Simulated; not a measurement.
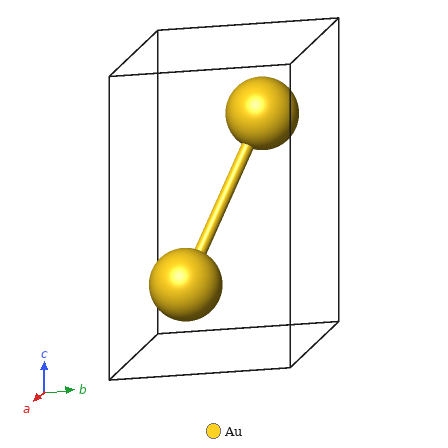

System: Au, space group P6_3/mmc (No. 194). The picture shows the cell.

Starting cell:
```xyz
2
Lattice="2.9159 0.0000 0.0000 -1.4579 2.5252 0.0000 0.0000 0.0000 4.8914" Properties=species:S:1:pos:R:3 pbc="T T T"
Au    0.0000    1.6835    3.6685
Au    1.4579    0.8417    1.2228
```

Input of one of the runs behind the figure:
```
crystal:
  lattice:
    - [2.9158697421, 0.0, 0.0]
    - [-1.457934871, 2.5252172708, 0.0]
    - [0.0, 0.0, 4.8913943034]
  atoms:
    - { symbol: Au, position: [0.3333333333, 0.6666666667, 0.75] }
    - { symbol: Au, position: [0.6666666667, 0.3333333333, 0.25] }
basis:
  ecutwfc: 420
kpoints:
  mp_grid: { grid: [18, 18, 10] }
hamiltonian:
  xc: pbe
scf:
  occupations: { method: fermi_dirac, width: 0.15 }
output:
  eigenvalues: true
phonons:
  method: dfpt
  eigenvectors: true
```

Launched with:
```bash
dft run input.yaml --threads 1 --pin off --max-ram 3072MiB --backend cpu --events-out ev --progress --plain --runs-dir out
```

How it was computed, with an electronic-structure code: mode Grüneisen parameters, minus d ln(frequency) over d ln(volume), from cells at 0.98 and 1.02 times the rest volume with shape and atoms relaxed, modes matched by rank; plane waves with PAW datasets, Γ-centred k mesh. Level: PBE, no spin polarisation.

- wave cutoff: 420 eV
- k mesh: 18×18×10
- occupations: Fermi–Dirac
- smearing width: 0.15 eV
- phonon method: linear response
- q mesh: 1×1×1

Predict the mode Grüneisen parameters against frequency.

They run from 3.37 to 4.67; none is negative, so every mode shown stiffens under compression.

```
     at  frequency (cm⁻¹)     γ
(0 0 0)              35.0  4.67
(0 0 0)              35.0  4.67
(0 0 0)             130.7  3.37
```

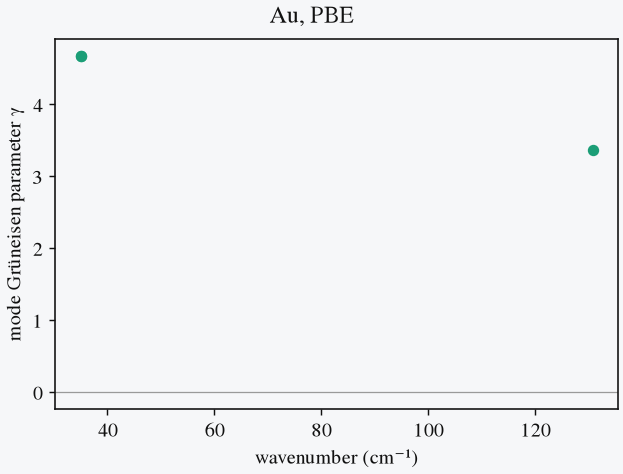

Limits of the calculation: metal sensitive to the k mesh.

Wall time of the runs: PBE fixed-volume relaxation (2 runs, 2 atoms), 15 s each; PBE cell relaxation (2 atoms), 22 s; PBE phonon run (3 runs), 50 to 52 s each. They ran on one thread of Intel Xeon 6975P-C (Granite Rapids). The times give a sense of scale, and aren't a controlled comparison. The hosts were shared, so the times are rough. The program was a development build.
